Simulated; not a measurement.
# Calculations on TiRh$_{3}$

## 1. A change

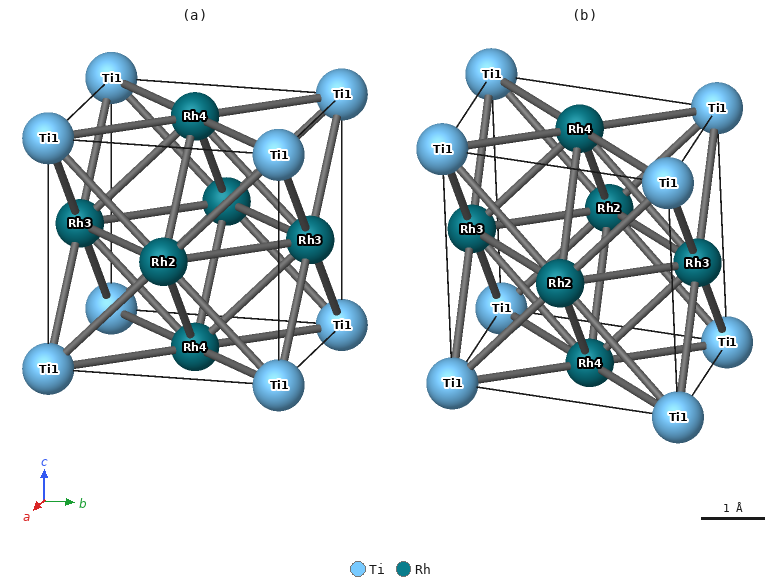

Left: a symmetric starting cell of TiRh3. Right: the same structure after one change, at the same scale. A ball-and-stick model of the cell of the calculation, seen slightly off an axis.

These are results of DFT PBEsol, scalar-relativistic, plane waves, PAW, not measurements. Settings: plane-wave cutoff 420 eV; k-point mesh 12 × 12 × 12; occupations gaussian; smearing width 0.1 eV; no spin polarisation.

Question: Which change leads from the left to the right?

Answer: The cell is strained by +11.6 % along [1 1 −1] and −6.4 % across it (volume −2.3 %), the atoms keeping their fractional coordinates. No relaxation follows. The starting cell wasn't computed here and needn't be at equilibrium, so pressure and forces aren't due to the change alone.

Question: How do the computed properties respond?

Answer: The pressure is 12.2 GPa (not all of it need come from the change, since the unchanged cell can be under pressure at this level too). The principal stresses (compression positive) are −31.1 GPa along [1 1 −1] and 33.8 GPa across it. All forces vanish by symmetry. Near-neighbour distances before and after: Rh–Ti 2.703 → 2.529 to 2.863 Å, Rh–Rh 2.703 → 2.529 to 2.863 Å. The space group (tolerance 0.01 Å) goes from Pm-3m (No. 221) to R-3m (No. 166).

## 2. A change

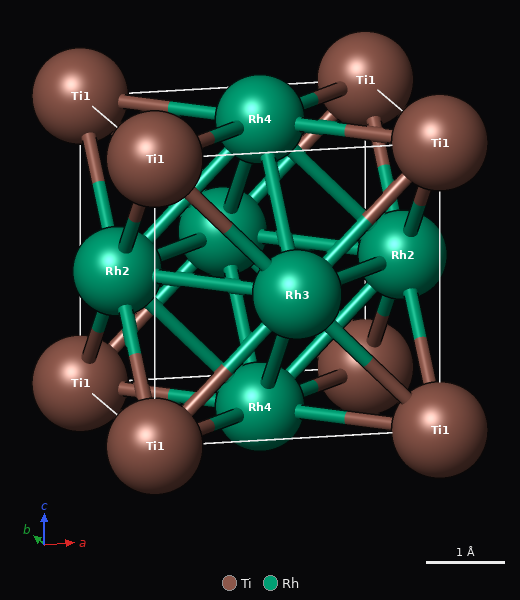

The starting point is a symmetric starting cell of TiRh3. The picture is a ball-and-stick view of the cell of the calculation, seen slightly off an axis.

These are results of DFT PBEsol, scalar-relativistic, plane waves, PAW, not measurements. Settings: plane-wave cutoff 420 eV; k-point mesh 12 × 12 × 12; occupations gaussian; smearing width 0.1 eV; no spin polarisation.

Now this is done to it. All lengths are scaled by −3.0 % (volume −8.6 %), the atoms keeping their fractional coordinates. No relaxation follows. The starting cell wasn't computed here and needn't be at equilibrium, so pressure and forces aren't due to the change alone.

Question: Predict the response.

Answer: Near-neighbour distances before and after: Rh–Ti 2.703 → 2.623 Å, Rh–Rh 2.703 → 2.623 Å. The space group stays Pm-3m (No. 221). The pressure is 22.3 GPa (not all of it need come from the change, since the unchanged cell can be under pressure at this level too). All forces vanish by symmetry.

Drawn alike, the variant:

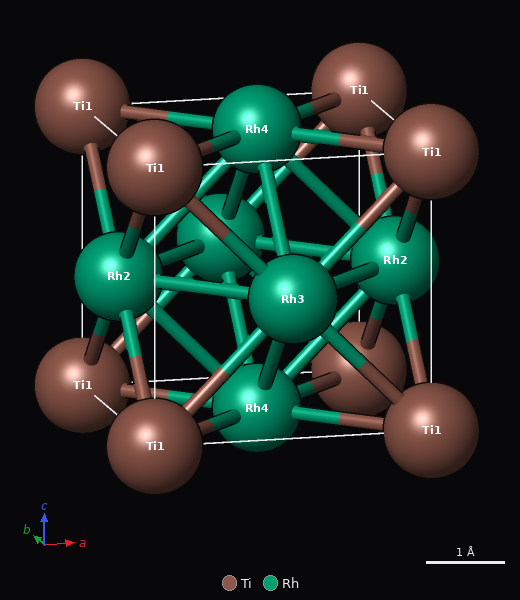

## 3. Distortion

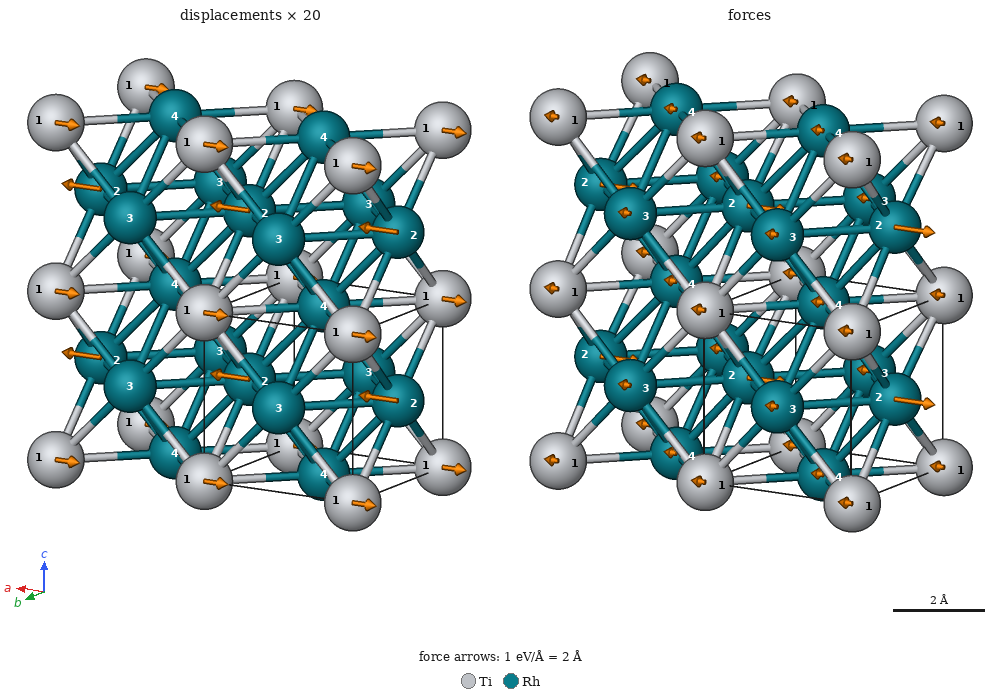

Left: a symmetric starting cell of TiRh$_{3}$, with orange arrows for the displacements applied to it (without the part that the change of the cell carries along). Right: the displaced structure with the computed forces. Besides, the cell is strained by −1.0 % along a and +2.0 % across it (volume +3.1 %). A ball-and-stick model of the cell of the calculation, repeated 2 × 1 × 2 with one cell outlined, seen from a free direction.

Theory: DFT PBEsol, scalar-relativistic, plane waves, PAW. Settings: plane-wave cutoff 420 eV; k-point mesh 10 × 10 × 10; occupations gaussian; smearing width 0.1 eV; no spin polarisation.

Where do the forces point?

Atoms are displaced by up to 0.05 Å (root mean square over those that move 0.04 Å) relative to the cell: Rh2 0.05 Å along +a, Ti1 0.03 Å along −a. No relaxation follows. The starting cell wasn't computed here and needn't be at equilibrium, so pressure and forces aren't due to the change alone. Some distances before and after: Rh–Ti 2.703 → 2.695 to 2.759 Å, Rh–Rh 2.703 → 2.682 to 2.758 Å. The space group (tolerance 0.01 Å) goes from Pm-3m (No. 221) to P4mm (No. 99). The pressure is −10.9 GPa (not all of it need come from the change, since the unchanged cell can be under pressure at this level too). The principal stresses (compression positive) are −7.5 GPa along a and −12.5 GPa across it. The largest force is 0.53 eV/Å, on Rh2, along −a. The forces mostly point back along the displacements (cosine −0.90).

Timing: 3 timed runs behind this (PBEsol single point; inputs of 4 atoms) needed 11 to 38 s of wall time each, on one thread (processor not recorded). Launch command: `dft run input.yaml --threads 1 --pin off --max-ram 1331MiB --backend cpu --events-out ev --progress --plain --runs-dir out`. The program was a development build.
